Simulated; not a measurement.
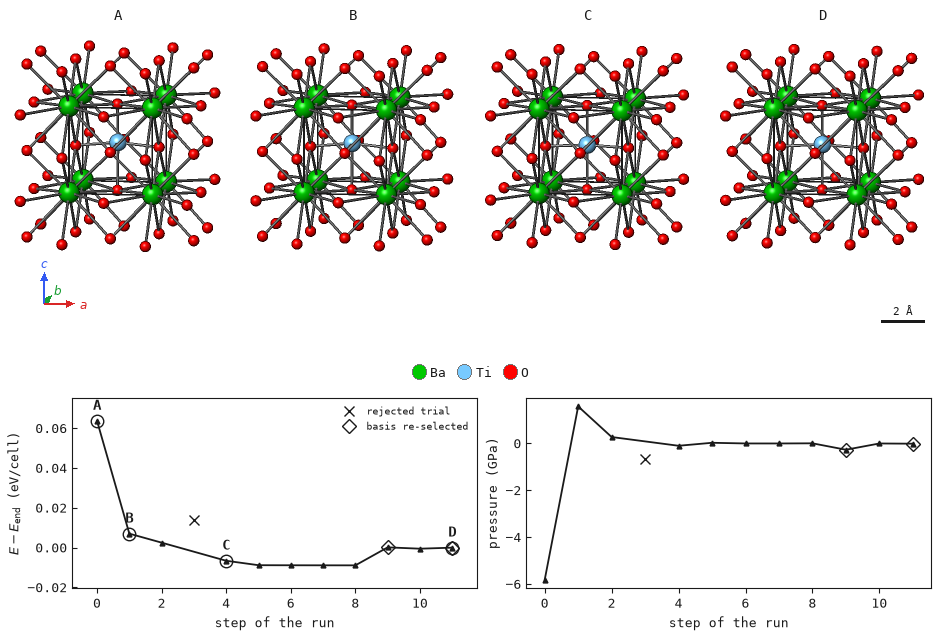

Frames of a relaxation of solid BaTiO₃ (built on the database structure type), marked on the history of the run. Style: ball-and-stick. Shown: the cell of the calculation, from a free direction.

Computed with DFT, PBEsol, plane waves, PAW.

Input file:
```yaml
crystal:
  lattice:
    - [3.9725052767, 0.0, 0.0]
    - [0.0, 2.8904444971, 2.9153853852]
    - [0.0, -2.8904444971, 2.9153853852]
  atoms:
    - { symbol: Ba, position: [0.0, 0.0082750941, 0.0082750941] }
    - { symbol: Ti, position: [0.5, 0.5244580647, 0.5244580647] }
    - { symbol: O, position: [0.5, 0.9731675976, 0.4899429166] }
    - { symbol: O, position: [0.5, 0.4899429166, 0.9731675976] }
    - { symbol: O, position: [0.0, 0.484056327, 0.484056327] }
kpoints:
  mp_grid: { grid: [6, 6, 6] }
hamiltonian:
  xc: pbesol
scf:
  occupations: { method: fermi_dirac, width: 0.02 }
relax:
  f_tol: 0.005
  cell: {}
output:
  write_density: true
  write_potential: true
  elf: true
  volumetric_format: npy
```

Run as
```bash
dft run input.yaml --threads 4 --pin off --max-ram 6451MiB --backend cpu --events-out ev --progress --plain --runs-dir out
```

> Describe the path.

The largest move relative to the cell is that of Ti2, 0.045 Å along [0 −1 −1]. Largest moves by element: Ti 0.045 Å, O 0.033 Å, Ba 0.026 Å. The volume changes by −5.3 %, with a 3.973 → 3.950 Å (−0.6 %), b = c 4.105 → 4.008 Å (−2.4 %), α 89.5° → 89.8°. Near-neighbour distances that change, for instance: Ba1–O5 3.057 → 2.929 Å, Ti2–O3 2.269 → 2.148 Å, Ba1–Ti2 3.606 → 3.519 Å, Ba1–O5 (another image) 2.894 → 2.830 Å. Among the angles between lasting bonds that change: Ti2–O5–Ti2 166.5° → 170.6°, O5–Ti2–O5 166.5° → 170.6°, Ba1–O4–Ba1 173.8° → 176.0°. The space group stays Amm2 (No. 38). Over 8 accepted moves (11 points after the start) the energy falls by 63.7 meV per cell of the calculation. The largest force component goes from 0.08 to 0.0014 eV/Å. Pressure: −5.82 GPa at the start and −0.01 GPa at the end. The line search rejected the trial step at point 3 of the run, counted from 0. The SCF was repeated twice at an unchanged geometry on a basis and grid sized afresh for the cell, which shifted the energy by 9.0 meV per cell of the calculation at most. Cost: 34 s on 4 threads of Arm Neoverse V1, on a shared host, peak memory 0.49 GiB. Energy changes below include the shifts from bases selected anew. From step 0 to 1: O atoms move most (0.02 Å), volume −5.0 %, energy −56.7 meV per cell of the calculation. From step 1 to 4: Ti2 moves most (0.07 Å), volume −0.5 %, energy −13.6 meV per cell of the calculation. From step 4 to 11: Ti2 moves most (0.02 Å), volume +0.3 %, energy +6.6 meV per cell of the calculation.

| step | E − E(0), meV/atom | largest force component, eV/Å | pressure, GPa | volume, Å³/atom | note |
| --- | --- | --- | --- | --- | --- |
| 0 | 0.00 | 0.0802 | -5.82 | 13.390 |  |
| 1 | -11.34 | 0.5055 | 1.58 | 12.714 |  |
| 2 | -12.24 | 0.2072 | 0.27 | 12.831 |  |
| 3 | -10.00 | 0.1953 | -0.67 | 12.601 | rejected |
| 4 | -14.06 | 0.1642 | -0.10 | 12.651 |  |
| 5 | -14.51 | 0.0045 | 0.03 | 12.718 |  |
| 6 | -14.52 | 0.0035 | 0.00 | 12.718 |  |
| 7 | -14.52 | 0.0053 | 0.00 | 12.717 |  |
| 8 | -14.52 | 0.0009 | 0.01 | 12.716 |  |
| 9 | -12.71 | 0.0009 | -0.27 | 12.716 | same geometry, new basis |
| 10 | -12.85 | 0.0014 | 0.00 | 12.687 |  |
| 11 | -12.74 | 0.0014 | -0.01 | 12.687 | same geometry, new basis |
